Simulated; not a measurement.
**Sc3InN: density, localisation and related maps**

```xyz
5
Lattice="4.6139 0.0000 0.0000 0.0000 4.6139 0.0000 0.0000 0.0000 4.6139" Properties=species:S:1:pos:R:3 pbc="T T T"
Sc    2.3069    2.3069    0.0000
Sc    0.0000    2.3069    2.3069
Sc    2.3069    0.0000    2.3069
In    0.0000    0.0000    0.0000
N     2.3069    2.3069    2.3069
```

Space group Pm-3m; changed on purpose from its base cell (volume × 1.10); computed pressure about −8 GPa in this cell; computed without spin polarisation.

Level of theory: DFT PBE, scalar-relativistic, plane waves, PAW.

Core electrons are frozen (PAW), and the valence fields are smoothed inside the atomic spheres.

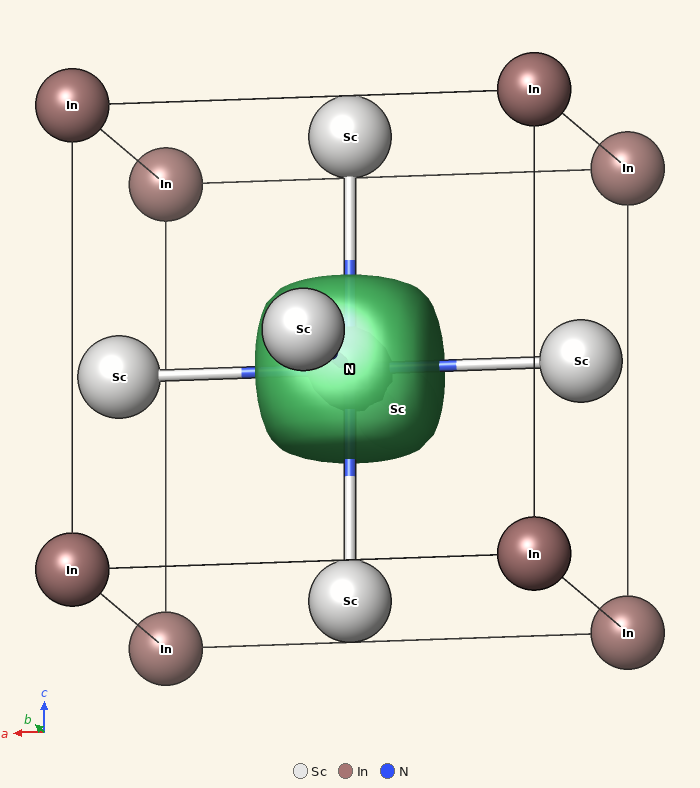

Figure 1. Isosurface of the ELF at 0.65 (green), seen at an oblique angle. Only the valence region is drawn (cores and ρ < 0.01 e/Å³ removed). Sticks mark near contacts.

Q: Where are the electrons localised?

A: The surface consists of one region wrapped around N (its valence shell), counted in one cell of 5 atoms. Regions shared between cells count once.


Sc–N (2.31 Å): the ELF peaks at about 0.80 in the valence shell of N, 0.7 Å from its nucleus, and is about 0.15 at the midpoint (no localised pair shows between them). Sc–In (3.26 Å): the ELF is about 0.45 at the midpoint.

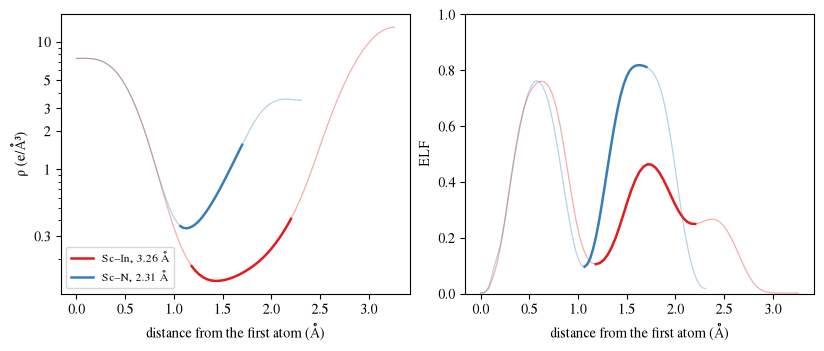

Figure 2. Valence charge density (pseudo) and ELF along straight lines between neighbouring atoms. Thin, pale parts lie inside the atomic spheres.

Q: Compare the contacts.

A: Sc–In (3.26 Å): ρ at the midpoint is about 0.15 e/Å³; the ELF is about 0.45 at the midpoint.
Sc–N (2.31 Å): ρ at the midpoint is about 0.35 e/Å³; the ELF peaks at about 0.80 in the valence shell of N, 0.7 Å from its nucleus, and is about 0.15 at the midpoint (no shared electron pair shows on this line).

Q: Metal or insulator at this level of theory?

A: It has no gap at the Fermi level in this calculation.

Time and hardware: the PBE single point behind this (5 atoms in its input) took 5.6 s (wall time) on one thread of Intel Xeon Platinum 8488C (Sapphire Rapids). Launch command: `dft run input.yaml --threads 1 --pin off --max-ram 2560MiB --backend cpu --events-out ev --progress --plain --runs-dir out`. The host was shared, so the time is rough. The program was a development build.
